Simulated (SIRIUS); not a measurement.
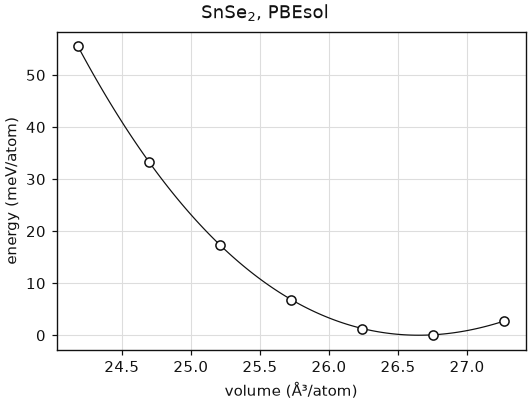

The picture above shows the energy against volume for SnSe₂, space group P-3m1 (No. 164).

The given structure:
```
Sn Se
1.0
     3.81100    0.00000    0.00000
    -1.90550    3.30042    0.00000
     0.00000    0.00000    6.13600
Sn Se
1 2
Direct
  0.00000 0.00000 0.00000
  0.66667 0.33333 0.75100
  0.33333 0.66667 0.24900
```

How it was computed, with SIRIUS 7.12.0: all-electron LAPW DFT, no spin polarisation; energies at scaled volumes of the given cell, shape and fractions fixed, counted from the fit's minimum, third-order Birch-Murnaghan fit. Level: PBEsol.

- k mesh: 8×8×5
- occupations: Fermi–Dirac
- smearing width: 0.05 eV
- potentials: all electron FP LAPW
- program settings: basis apw+lo standard, gk cutoff 3.56 1/bohr, pw cutoff 20 1/bohr

This calculation gives: equilibrium volume 26.65 Å³/atom and bulk modulus 63.8 GPa.

Now Se is replaced by S on all its sites, which gives SnS₂ in the same structure. Predict the effect.

The equilibrium volume falls from 26.65 to 22.74 Å³/atom (−15 %) and the bulk modulus rises from 63.8 to 80.4 GPa (+26 %).

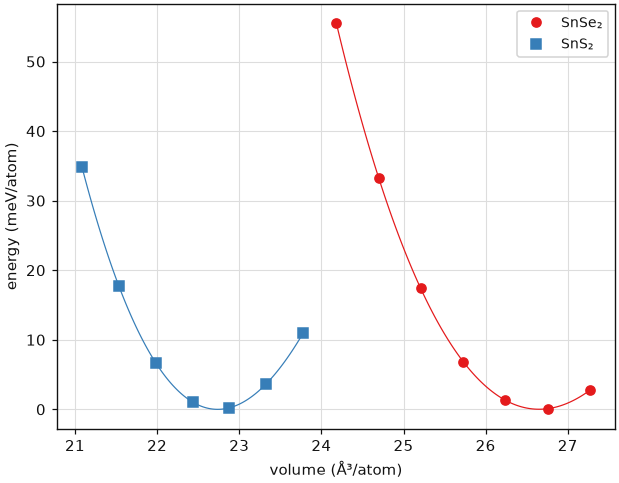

The two results together.

For both, limits of the calculation: shape and atomic fractions are frozen while scaling, which makes layered, chain and framework solids too stiff.

V0 and the bulk modulus come from third-order Birch–Murnaghan fits.

Cost: of two timed runs behind this (PBEsol equation of state; inputs of 3 atoms), the shorter took 9.2 min of wall time and the longer 12 min, on one thread of AMD EPYC 9R45 (Zen 5) or Arm Neoverse V2. The hosts were shared with other jobs.
